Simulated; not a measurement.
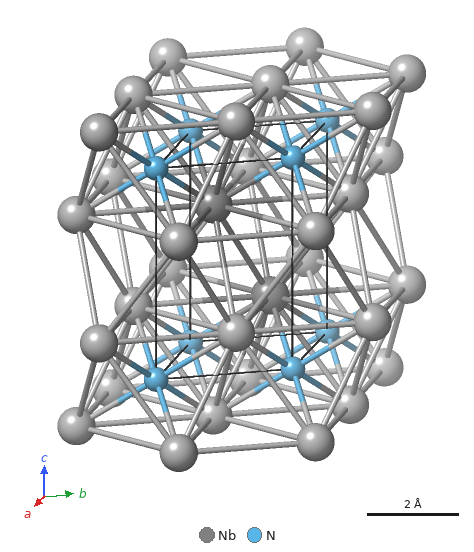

We look at a ball-and-stick model of the crystal slightly off an axis. One conventional unit cell is outlined, and atoms on its boundary appear in each equivalent place. Bonded atoms from the next cells complete the picture, in fainter colours.

Nb2N, space group P-3m1 (No. 164), a = 3.142 Å, b = 3.142 Å, c = 4.845 Å, α = 90.00°, β = 90.00°, γ = 120.00°. The cell started as a structure listed in the Materials Project. Earlier steps of the study may have refined or changed the cell and positions. The program was used for an electronic-structure calculation on it.

This one geometry was computed with an electronic-structure code (DFT, plane waves, PAW) at four levels of theory: PBE with spin-orbit coupling, LDA, PBE and r2SCAN.

### Which level gives the highest pressure at this volume, and what does that say about its equilibrium volume?

Highest: PBE with spin-orbit coupling (0.0 GPa) and PBE (0.0 GPa), which points to the largest equilibrium volume. Lowest, with the smallest volume: LDA (-11.4 GPa). Levels within 0.5 GPa of each other can't be told apart.

### How does the band gap change with the level of theory?

All levels give a metal.

### Collect the results in a table.

| level | cutoff (eV) | k-mesh of the run's cell | gap (eV) | pressure (GPa) |
| --- | --- | --- | --- | --- |
| PBE with spin-orbit coupling | 420 | 18×18×10 | metal | 0.0 |
| LDA | 420 | 18×18×10 | metal | -11.4 |
| PBE | 420 | 18×18×10 | metal | 0.0 |
| r2SCAN | 500 | 18×18×10 | metal | -1.7 |

Gaps are taken on the k-mesh, the band path or extra points of each run.

Wall-clock times with 3 atoms in the input: LDA single point, 65 s; PBE single point, 78 s; r2SCAN single point, 1.7 min; PBE single point with spin-orbit coupling, 2.4 min. They ran on one thread of Arm Neoverse V1 or Intel Xeon at 2.7 GHz. Launch command: `dft run input.yaml --threads 1 --pin off --max-ram 2560MiB --backend cpu --events-out ev --progress --plain --runs-dir out`. The times give a sense of scale, and aren't a controlled comparison. The hosts were shared with other jobs. The program was a development build.
